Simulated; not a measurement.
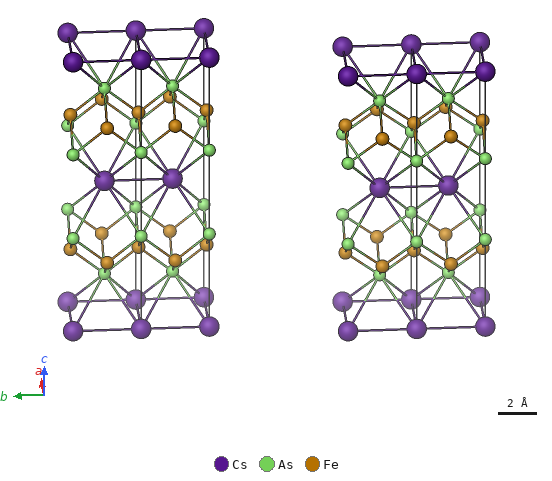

Two geometries of crystalline CsFe2As2 (set up in I4/mmm), drawn at one scale. One is the start of a relaxation, the other its converged end. Style: ball-and-stick. Shown: the conventional cell (2 times the calculation's cell), repeated 1 × 2 × 1 with one cell outlined, from a free direction. Lengths and directions refer to the drawn axes.

The calculation used Kohn-Sham DFT of a periodic cell, PBEsol, built-in PAW. Set-up: plane-wave cutoff 420 eV; k-point mesh 10 × 10 × 10; occupations fermi-dirac; smearing width 0.05 eV; target pressure 0 GPa; collinear spin; cell and atoms relaxed; force threshold 0.01 eV/Å; at most 40 steps.

### Which one is relaxed?

The right one is the relaxed one. The run lets cell and atoms move. The largest moves relative to the cell, 0.044 Å, are those of As atoms. Fe and Cs stay in place. The drawn cell changes as follows: a = b 3.672 → 3.698 Å (+0.7 %), c 16.013 → 15.176 Å (−5.2 %); the volume changes by −3.8 %. Some distances before and after: As–Fe 2.378 → 2.312 Å, As–Cs 3.599 → 3.554 Å, Cs–Cs 3.672 → 3.698 Å, Fe–Fe 2.596 → 2.615 Å. Bond angles that change, for instance: As–Fe–As 101.1° → 106.2°, As–Fe–As 113.8° → 111.1°. The space group stays I4/mmm (No. 139). After 4 accepted moves (5 points after the start) the energy has fallen by 28.4 meV per atom. The largest force component goes from 0.94 to 0.0027 eV/Å. Pressure: −4.31 GPa at the start and 0.00 GPa at the end. The SCF was repeated once at an unchanged geometry on a basis and grid sized afresh for the cell, which shifted the energy by 0.1 meV per atom at most. Cost: 7.3 min on 2 threads of Arm Neoverse N1, with other jobs on the host, peak memory 1 GiB.

Limits of the set-up: only the magnetic order of this start and cell was tried (total moment 1.5 μB per cell).
